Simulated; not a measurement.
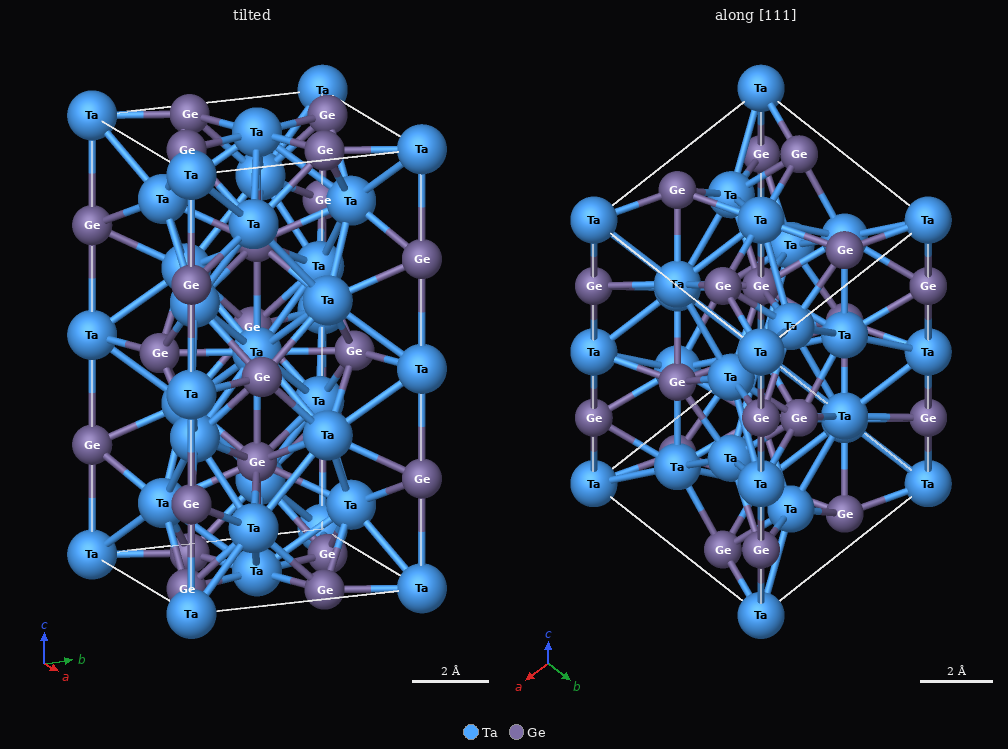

This ball-and-stick model is shown slightly off an axis and along [111]. The parallelepiped is the conventional unit cell. Cell: a = 6.635 Å, b = 6.635 Å, c = 12.017 Å, α = 90.00°, β = 90.00°, γ = 90.00°.

In words:

- This is Ta5Ge3.
- Space group I4/mcm (No. 140), lattice body-centred tetragonal.
- The cell has 32 atoms, namely 20 Ta, 12 Ge.
- Taking every contact within bonding distance, one finds Ta 11 to 14 (mean 11.6) and Ge 9 to 10 (mean 9.3). Some metal-metal contacts may not be counted.

The initial geometry was a structure listed in the Materials Project. Earlier steps of the study may have refined or changed the cell and positions. The program was used for an electronic-structure calculation on it.

The PBE single point behind this (16 atoms in its input) took 10 s of wall time on 4 threads of Intel Xeon Platinum 8259CL (Skylake/Cascade Lake), with a peak memory of 1.2 GiB. The host was shared, so the time is rough. The program was a development build.
